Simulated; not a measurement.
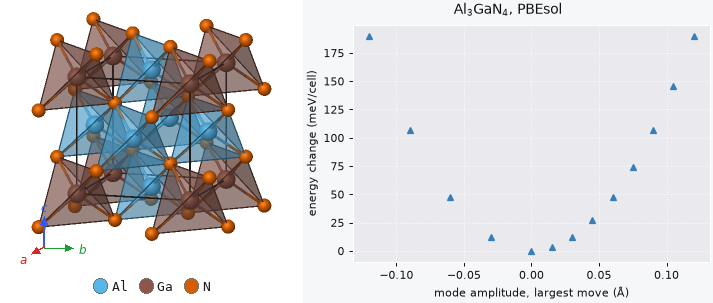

Calculation: a normal mode of the cell frozen into a crystal at growing amplitude, by plane-wave density functional theory with PAW datasets, free energies less that of the undisturbed cell; scalar-relativistic. Level: PBEsol, no spin polarisation.

```
       setting                   value
   wave cutoff                  420 eV
        k mesh                   6×6×6
   occupations                Gaussian
smearing width                 0.05 eV
       k shift  (0, 0, 0) (mesh steps)
         start                 relaxed
```

The given structure:
```yaml
crystal:
  lattice:
    - [4.40699, 0.00000, 0.00000]
    - [0.00000, 4.40699, 0.00000]
    - [0.00000, 0.00000, 4.40699]
  atoms:
    - { symbol: Al, position: [0.50000, 0.50000, 0.00000] }
    - { symbol: Al, position: [0.50000, 0.00000, 0.50000] }
    - { symbol: Al, position: [0.00000, 0.50000, 0.50000] }
    - { symbol: Ga, position: [0.00000, 0.00000, 0.00000] }
    - { symbol: N, position: [0.74471, 0.74471, 0.25529] }
    - { symbol: N, position: [0.74471, 0.25529, 0.74471] }
    - { symbol: N, position: [0.25529, 0.74471, 0.74471] }
    - { symbol: N, position: [0.25529, 0.25529, 0.25529] }
```

Displacement pattern for amplitude 1 (x, y, z for each atom, in the order of the cell):
| atom | x | y | z |
| --- | --- | --- | --- |
| Al1 | 0.00 | 1.00 | 0.00 |
| Al2 | 0.00 | 0.00 | 0.00 |
| Al3 | 0.00 | −1.00 | 0.00 |
| Ga4 | 0.00 | 0.00 | 0.00 |
| N5 | 0.34 | 0.00 | 0.34 |
| N6 | −0.34 | 0.00 | 0.34 |
| N7 | −0.34 | 0.00 | −0.34 |
| N8 | 0.34 | 0.00 | −0.34 |

Caption: Energy change against mode amplitude for Al₃GaN₄, space group P-43m (No. 215). The cell is drawn beside the plot.

The points at mode amplitude −0.09, −0.03, 0.06 and 0.12 follow from computed ones by symmetry.

The energy rises on both sides of the starting structure, which is therefore the lowest of these points. The energy change is 189.9 meV/cell at mode amplitude −0.120 Å and 189.9 meV/cell at 0.120 Å; the lowest computed point is at mode amplitude 0.000 Å (0.0 meV/cell), in a single well. The harmonic force constant k (E = k x²/2 near the start) is 26.5 eV/Å². The phonon wavenumber is 327 cm⁻¹.

Time and hardware: 9 of the runs behind this (PBEsol single point; inputs of 8 atoms) took 4.4 to 8 s of wall time each (median 6.2 s), on 2 threads of Arm Neoverse V1. Launch command: `dft run input.yaml --threads 2 --pin off --max-ram 5120MiB --backend cpu --events-out ev --progress --plain --runs-dir out`. The hosts were shared, and the program was a development build.
